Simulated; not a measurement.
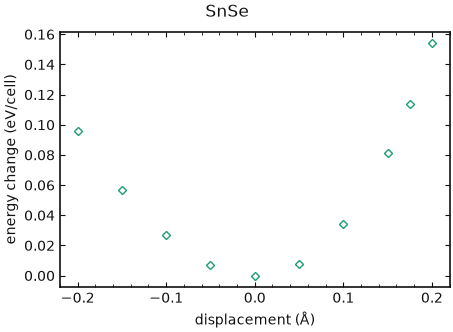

Plotted: energy change against displacement for SnSe, space group P4/nmm (No. 129).

Structure:
```yaml
crystal:
  lattice:
    - [4.18990, 0.00000, 0.00000]
    - [0.00000, 4.18990, 0.00000]
    - [0.00000, 0.00000, 10.97962]
  atoms:
    - { symbol: Sn, position: [0.50000, 0.00000, 0.37816] }
    - { symbol: Sn, position: [0.00000, 0.50000, 0.62184] }
    - { symbol: Se, position: [0.50000, 0.00000, 0.62178] }
    - { symbol: Se, position: [0.00000, 0.50000, 0.37822] }
```

How it was computed, with an electronic-structure code: one atom of a crystal moved along a line, all else fixed, by plane-wave density functional theory with PAW datasets, free energies less that of the undisturbed cell; scalar-relativistic. Level: LDA, no spin polarisation.

- wave cutoff: 420 eV
- k mesh: 6×6×4
- occupations: Gaussian
- smearing width: 0.05 eV
- k shift: (0, 0, 0) (mesh steps)
- start: relaxed
- moved atom: 3
- direction: (0, 0, −1) (Cartesian unit vector)

**Does the undistorted structure sit at the bottom of the curve?**

Yes: the energy rises on both sides of the starting structure, which is therefore a minimum along this path.

**What does the calculation give for the harmonic force constant k (E = k x²/2 near the start)?**

6 eV/Å².

Run times: 10 of the runs behind this (LDA single point; inputs of 4 atoms) needed 15 to 23 s of wall time each (median 17 s), on one thread of Intel Xeon Platinum 8259CL (Skylake/Cascade Lake). Launch command: `dft run input.yaml --threads 1 --pin off --max-ram 2560MiB --backend cpu --events-out ev --progress --plain --runs-dir out`. The hosts were shared with other jobs. The program was a development build.
